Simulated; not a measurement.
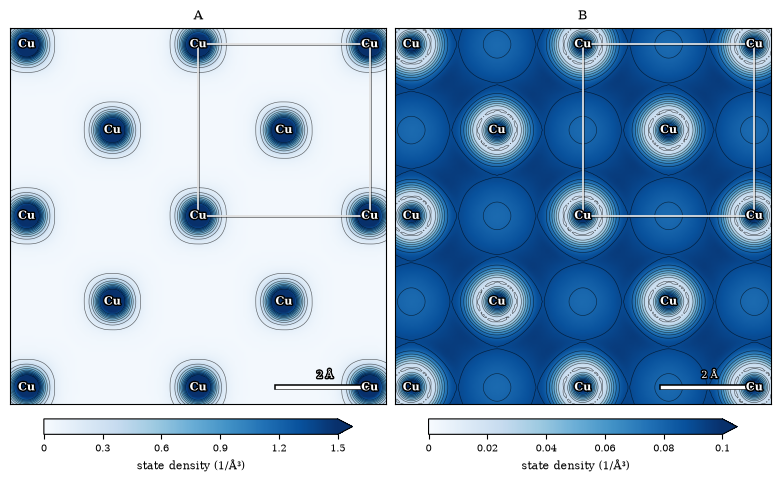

Cu: densities of the states in two energy windows, on the (010) plane of the conventional cell.

Space group Fm-3m.

Theory: DFT PBE, scalar-relativistic, plane waves, PAW.

The plotted fields are those of the smooth pseudo-waves, so they aren't physical inside the PAW spheres.

Match the panels to the energy ranges (zero at the Fermi level): −9.4 to −6.2 eV and −6.2 to −3.1 eV.

Answer. Panel A: −6.2 to −3.1 eV, the middle third of the occupied valence band, mainly Cu 3d (90 %) and Cu 4s (10 %).
Panel B: −9.4 to −6.2 eV, the lower third of the occupied valence band, mainly Cu 4s (95 %).
The characters are Löwdin shares on a minimal set of atomic orbitals.

Cost of the run: 1.1 s on 2 threads of AMD EPYC 7R43 64-Core Processor (Zen 3), on a shared host, peak memory 0.34 GiB.
